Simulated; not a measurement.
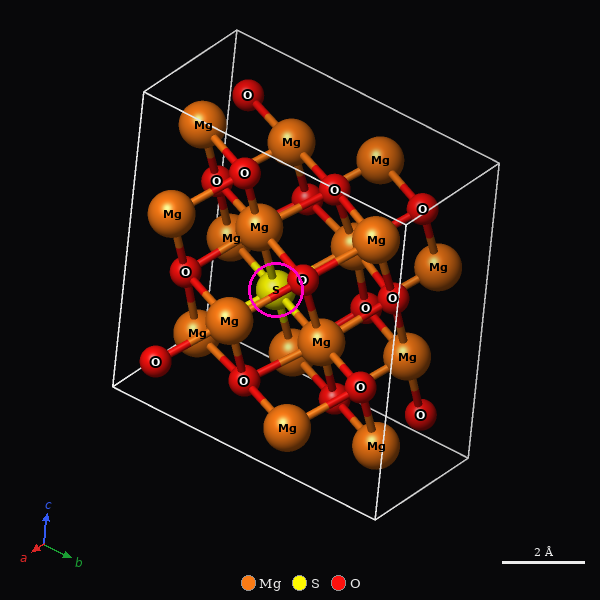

We look at a ball-and-stick model of the crystal slightly off an axis. The lines enclose the supercell; boundary atoms appear with their images. The host is MgO, in a cell of 32 sites, and the cell is neutral. A ring marks the defect's site.

**Where does the cell differ from the host, and how?**

Sulfur on an oxygen site (a substitutional impurity). It is bonded to six Mg in an octahedral arrangement at about 2.3 Å.

The atoms were relaxed in the host's cell with the program, DFT PBEsol, scalar-relativistic, plane waves, PAW.

The PBEsol relaxation behind this (32 atoms in its input) took 6.8 s (wall time) on 8 threads of Arm Neoverse V1, with a peak memory of 0.77 GiB. The machine was shared, so the time is rough. The program was a development build.
